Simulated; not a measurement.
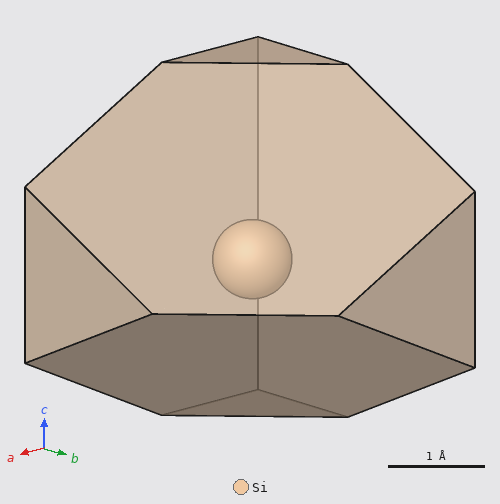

The polyhedron is the computed Voronoi (Dirichlet) cell of the central atom: each face lies in the plane that bisects the line to a neighbour. Central atom: Si (8h) in Si; faces take the colour of the neighbour behind them. The structure is a calculation's input; it may be strained or unrelaxed.

Si, space group I4/mmm (No. 139), a = 6.651 Å, b = 6.651 Å, c = 3.845 Å, α = 90.00°, β = 90.00°, γ = 90.00°

| site | Wyckoff | x | y | z |
| --- | --- | --- | --- | --- |
| Si | 8h | 0.6788 | 0.6788 | 0.5000 |

What is the volume of this Voronoi cell?

21.3 Å³, equal to the mean volume per atom.

Give the Voronoi index ⟨n3,n4,n5,n6,…⟩ (numbers of faces with 3, 4, 5, 6 … edges).

8 faces, index ⟨4,0,0,4⟩: topologically a truncated tetrahedron.

Tabulate the neighbours by distance and solid angle.

```csv
neighbour,faces,distance (Å),solid angle (% of sphere)
Si,2,2.34,47.0
Si,2,2.38,44.9
Si,2,3.84,2.6
Si,2,4.27,5.5
```

The PBEsol single point behind this (4 atoms in its input) needed 4.1 s of wall time on one thread (processor not recorded). The program was a development build.
